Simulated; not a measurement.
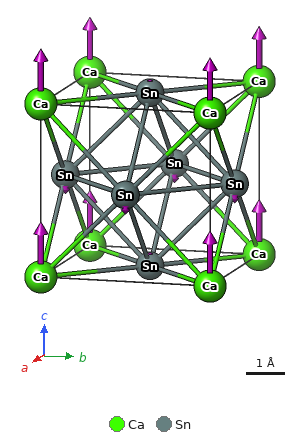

One vibrational mode of solid CaSn$_{3}$ at the zone centre. The purple arrows are the displacements of the atoms (eigenvector over the root of the mass), of arbitrary overall length and sign. Style: ball-and-stick. Shown: the cell of the calculation, slightly off an axis.

All numbers below come from DFT PBEsol, scalar-relativistic, plane waves, PAW. Settings: plane-wave cutoff 420 eV; k-point mesh 10 × 10 × 10; occupations fermi dirac; smearing width 0.15 eV; no spin polarisation.

The frequencies depend somewhat on the k-mesh and the smearing.

> What mode is this, and where does it lie in the spectrum?

This is the T₁u mode (triply degenerate; one member of the set is drawn) at 183 cm⁻¹, the highest optical level, infrared-active by symmetry. All motion is along c; the kinetic energy is shared as Ca 80 %, Sn 20 %. The crystal is a metal, so free carriers screen the infrared response.

Cost: the PBEsol phonon run behind this took 4 min of wall time on one thread of Intel Xeon Platinum 8375C (Ice Lake), with a peak memory of 2.5 GiB. The host was shared with other jobs. The program was a development build.
